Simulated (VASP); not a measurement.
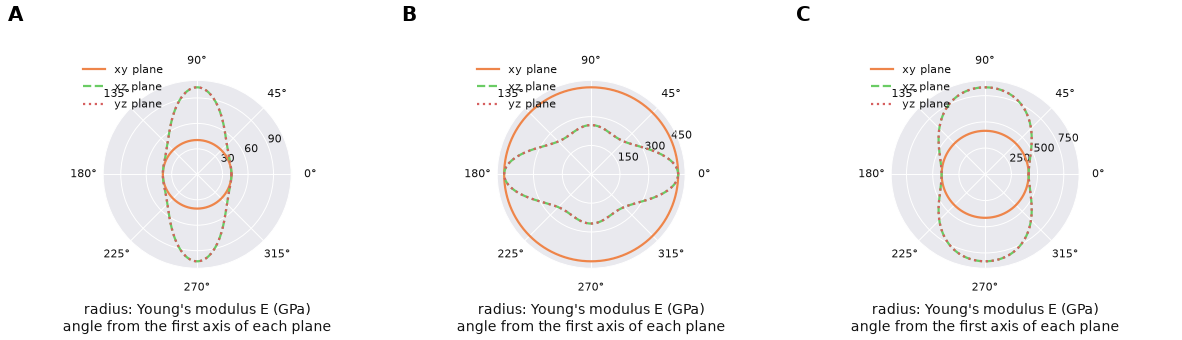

Each panel shows the Young's modulus as a function of direction in the xy, xz and yz planes for one of these solids: InAs, P6_3mc (No. 186), 27.5 Å³/atom; MgB₂, P6/mmm (No. 191), 9.2 Å³/atom; TaN, P6_3/mmc (No. 194), 10.4 Å³/atom.

Calculation (VASP 6.6.1): plane-wave DFT, no spin polarisation; elastic constants in Voigt order on the axes of the given cell. Level: LDA.

### Which panel belongs to which solid?

A is InAs (E along x, y, z: 40.4, 40.4, 103 GPa); B is MgB₂ (E along x, y, z: 453, 453, 256 GPa); C is TaN (E along x, y, z: 415, 415, 830 GPa).

Cost: 3 timed runs behind this (LDA elastic-constant; inputs of 3 to 4 atoms) took 3.1 to 12 min of wall time each, on one MPI rank of various AMD EPYC and Intel Xeon processors. The hosts were shared with other jobs, which can slow a run.
